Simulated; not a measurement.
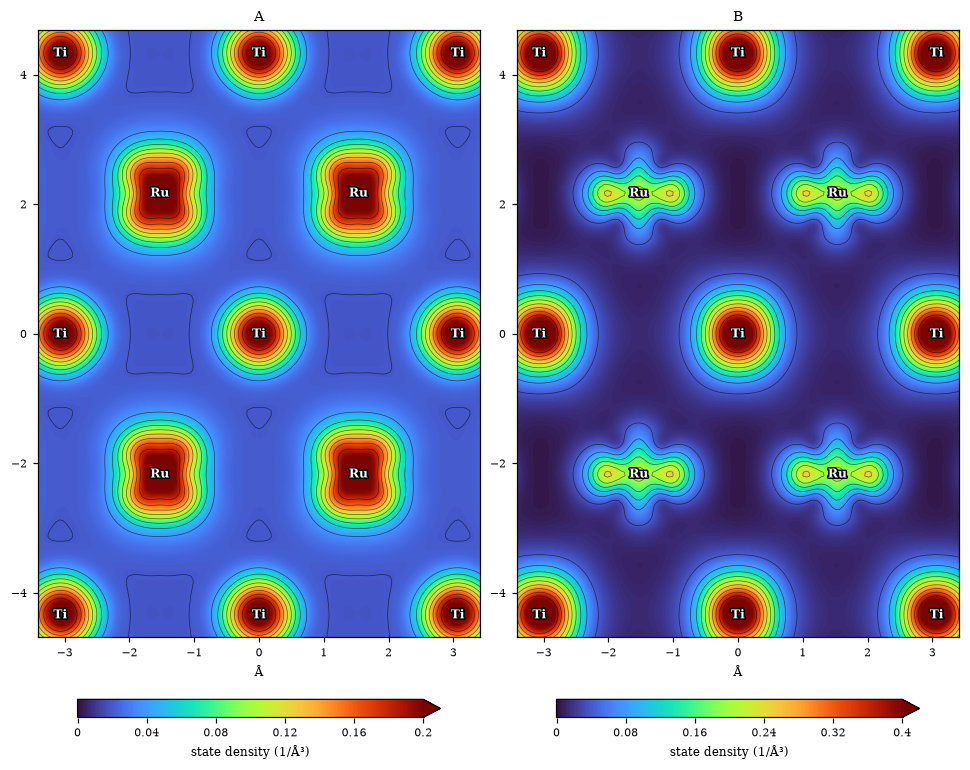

TiRu: densities of the states in two energy windows, on the (011̄) plane of the conventional cell.

Space group Pm-3m; the calculation finds a residual pressure of about −10 GPa at this fixed cell.

These are results of DFT LDA, scalar-relativistic, plane waves, PAW, not measurements.

In a PAW calculation such maps are meaningful between the atoms, not at the nuclei.

Match the panels to the energy ranges (zero at the Fermi level): −1.2 to 0.0 eV and 0.0 to +1.2 eV.

Answer. Panel A: −1.2 to 0.0 eV, the filled states just under the Fermi level, mainly Ru 4d (45 %), Ti 3d (40 %) and Ti 4s (10 %).
Panel B: 0.0 to +1.2 eV, the empty states just over the Fermi level, mainly Ti 3d (65 %) and Ru 4d (35 %).
The characters are Löwdin shares on a minimal set of atomic orbitals.

Timing: of two timed runs behind this (inputs of 2 atoms), the shorter took 1.3 s of wall time and the longer 9 s, on one thread of Intel Xeon 6975P-C (Granite Rapids). The hosts were shared, and the program was a development build.
